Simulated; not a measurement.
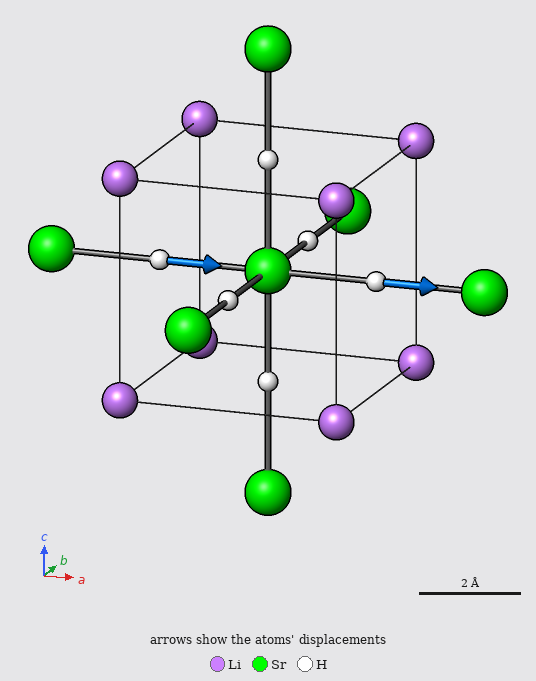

One vibrational mode of crystalline SrLiH3 at the zone centre. Displacements are drawn as blue arrows; their common scale and sign are arbitrary. Style: ball-and-stick. Shown: the cell of the calculation, slightly off an axis.

The calculation used DFT PBEsol, scalar-relativistic, plane waves, PAW. Set-up: plane-wave cutoff 420 eV; k-point mesh 6 × 6 × 6; occupations gaussian; smearing width 0.05 eV; no spin polarisation.

Frequencies are those without the non-analytic (LO–TO) term.

Q: Give the symmetry, activity and frequency of this mode.

A: This is the T₁u mode (triply degenerate; one member of the set is drawn) at 1287 cm⁻¹, the highest optical level (2 lower levels are imaginary, so the structure is unstable), infrared-active by symmetry. The Li and Sr atoms hardly move; of the bonds it mainly stretches H–Sr, some lengthening while others shorten; the kinetic energy is shared as H 99 %, Sr 1 %.

The PBEsol phonon run behind this needed 5.8 s on 2 threads of Intel Xeon 6975P-C (Granite Rapids), with a peak memory of 0.56 GiB. The host was shared, so the time is rough. The program was a development build.
